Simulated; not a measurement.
**ReB2: a failed or faulty run and its cure**

System: ReB2 (P6₃/mmc, 6 atoms in the cell).
Method of the first run: DFT, PBE, plane waves, PAW.

The structure derives from an entry of the Crystallography Open Database. Text and figures count atoms from 1; the logs count them from 0 in places.

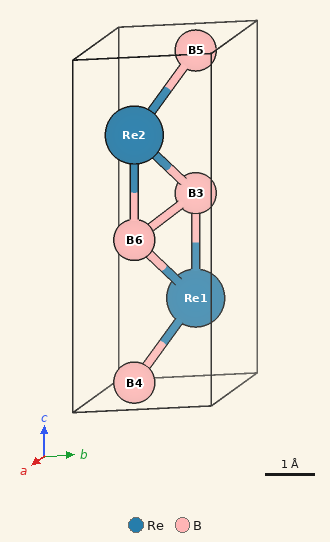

Figure 1. The input geometry (ball-and-stick view of the cell of the calculation, seen slightly off an axis; atoms are numbered from 1 in the order of the input). Near neighbours in the crystal (not all of them lie inside the picture): Re has 8 B at 2.23 to 2.26 Å; B has 3 B at 1.83 Å and 4 Re at 2.23 to 2.26 Å.

### Input, the first run
```yaml
crystal:
  lattice:
    - [2.9098656651, 0.0, 0.0]
    - [-1.4549328325, 2.5200175876, 0.0]
    - [0.0, 0.0, 7.4967640698]
  atoms:
    - { symbol: Re, position: [0.3333333333, 0.6666666667, 0.25] }
    - { symbol: Re, position: [0.6666666667, 0.3333333333, 0.75] }
    - { symbol: B, position: [0.3333333333, 0.6666666667, 0.5476184153] }
    - { symbol: B, position: [0.6666666667, 0.3333333333, 0.0476184153] }
    - { symbol: B, position: [0.3333333333, 0.6666666667, 0.9523815847] }
    - { symbol: B, position: [0.6666666667, 0.3333333333, 0.4523815847] }
basis:
  ecutwfc: 420
kpoints:
  mp_grid: { grid: [12, 12, 5] }
hamiltonian:
  xc: pbe
scf:
  occupations: { method: gaussian, width: 0.1 }
  max_iter: 80
output:
  forces: true
  eigenvalues: true
  stress: true
magnetization:
  spin_polarized: many
```

Launched with:
```bash
dft run input.yaml --threads 2 --pin off --max-ram 5632MiB --backend cpu --events-out ev --progress --plain --runs-dir out
```

Hardware: 2 threads of Arm Neoverse V1, 24 GiB of memory available, shared host.

### Output (the first run)
```
Error: YAML parse error: error: line 27 column 19: invalid boolean (strict mode expects true/false)
  --> <input>:27:19
   |
25 |   stress: true
26 | magnetization:
27 |   spin_polarized: many
   |                   ^ invalid boolean (strict mode expects true/false)
```

**What went wrong, and how is the input to be mended?**

This input holds a deliberate fault: a value of the wrong type (`magnetization.spin_polarized`). The program refused the input: “YAML parse error: error: line 27 column 19: invalid boolean (strict mode expects true/false) --> <input>:27:19 | 25 | stress: true 26 | magnetization: 27 | spin_polarized: many | ^ invalid boolean (strict mode expects true/false)”

A run of the same system that converges differs from this input as follows (lines with − go, lines with + come):
```diff
-  max_iter: 80
-magnetization:
-  spin_polarized: many
```

### Output, shortened to warnings, some set-up lines, iterations and results (the second run)
```
Basis set: ecut = 420 eV, 1069 PW (Γ), exchange–correlation on 40×40×108 points (8 copies of the dense FFT grid, shifted against one another)
Symmetry: 24 space group operations
k-points: 57 of 720
Initial density: superposition of atomic densities (neutral atoms: chi_scale 0, normalization atom), corrected by the library's trained network
[...]
SCF iter   1: F=—  HF=-22362.410123 eV  |F-HF|=—  |Δ(HF+E_count)|=         —  Δρ=8.44e-3  dr2=2.61e-2  ethr=1.77e-3  ⟨swp⟩=5.6  Hψ=6606  notcnv=0  defer=2
SCF iter   2: F=—  HF=-22362.408668 eV  |F-HF|=—  |Δ(HF+E_count)|=   1.46e-3  Δρ=4.73e-3  dr2=9.46e-3  ethr=6.22e-5  ⟨swp⟩=1.1  Hψ=2003  notcnv=0  defer=2
SCF iter   3: F=—  HF=-22362.407921 eV  |F-HF|=—  |Δ(HF+E_count)|=   7.47e-4  Δρ=5.36e-4  dr2=1.80e-4  ethr=2.25e-5  ⟨swp⟩=2.3  Hψ=2247  notcnv=0  defer=2
SCF iter   4: F=—  HF=-22362.407887 eV  |F-HF|=—  |Δ(HF+E_count)|=   3.40e-5  Δρ=9.94e-5  dr2=6.15e-6  ethr=4.28e-7  ⟨swp⟩=2.2  Hψ=2313  notcnv=0
SCF iter   5: F=—  HF=-22362.407874 eV  |F-HF|=—  |Δ(HF+E_count)|=   1.20e-5  Δρ=3.14e-5  dr2=4.87e-7  ethr=1.46e-8  ⟨swp⟩=2.4  Hψ=2193  notcnv=0
SCF iter   6: F=-22362.407875 eV  HF=-22362.407875 eV  |F-HF|=2.22e-10  |Δ(HF+E_count)|=   8.59e-8  Δρ=5.17e-6  dr2=1.31e-8  ethr=2.38e-10  ⟨swp⟩=5.2  Hψ=5896  notcnv=0
SCF 1 converged in 6 iterations: F = -22362.407875 eV  dr2 = 1.31e-8
SCF converged after 6 iterations
Free energy (F): -22362.407875 eV
Harris-Foulkes:  -22362.407875 eV  (|F-HF|=2.22e-10)
Internal energy: -22362.403417 eV  (E = F + TS)
E sigma→0 (E₀):  -22362.405646 eV
Entropy (-TS):   -0.004457 eV (-0.743 meV/atom)
Fermi energy:    18.250346 eV
--- Per-component energies (eV) ---
  E_band       = -195.880657
  E_kinetic    = 1282.843445
  E_local      = -2122.331092  (includes V_loc(G=0)·N_el)
  E_nonlocal   = 139.455204
  E_hartree    = 782.749869
  E_xc         = -939.681316
  E_vxc        = -765.000730  (∫ρ·V_xc dr)
  E_paw        = -17631.621964  (= ΣΔE_a)
  E_vpaw       = -296.345347  (= ΣTr[D̂ρ^β])
  E_aug_tail   = -0.000161  (compensation charges beyond the density's cutoff)
  E_ewald      = -3873.817403
  E_smearing   = -0.004457  (= −TS)
  E_closure    = 0.000000  (closes the sum)
  Σ components = -22362.407875   (vs F -22362.407875, Δ=0.00e0)
--- Forces (eV/Å), atoms counted from 1 ---
  atom   1  Re     0.00000000    -0.00000000     0.00000000
  atom   2  Re     0.00000000    -0.00000000    -0.00000000
  atom   3  B      0.00000000     0.00000000     0.00706742
  atom   4  B      0.00000000    -0.00000000     0.00706742
  atom   5  B     -0.00000000     0.00000000    -0.00706742
  atom   6  B      0.00000000    -0.00000000    -0.00706742
  max |Σ_I F_I| component: 2.08e-17 eV/Å
--- Stress (GPa, compression-positive) ---
        0.403728       0.000000       0.000000
        0.000000       0.403728      -0.000000
        0.000000      -0.000000      -0.584638
  P = ⅓ Tr σ = 0.0743 GPa (0.743 kbar)
```

### The two runs side by side

```tsv
quantity	the first run	the second run
outcome	refused	converged
free energy per atom (eV)	–	−3727.0680
gap on the mesh (eV)	–	0.00
pressure (GPa)	–	0.07
volume per atom (Å³)	–	9.16
largest force (eV/Å)	–	0.007
SCF iterations	–	6
irreducible k-points	–	57
plane waves at Γ	–	1069
```

Notes on the second run: Spin–orbit coupling is left out, which matters for Re.
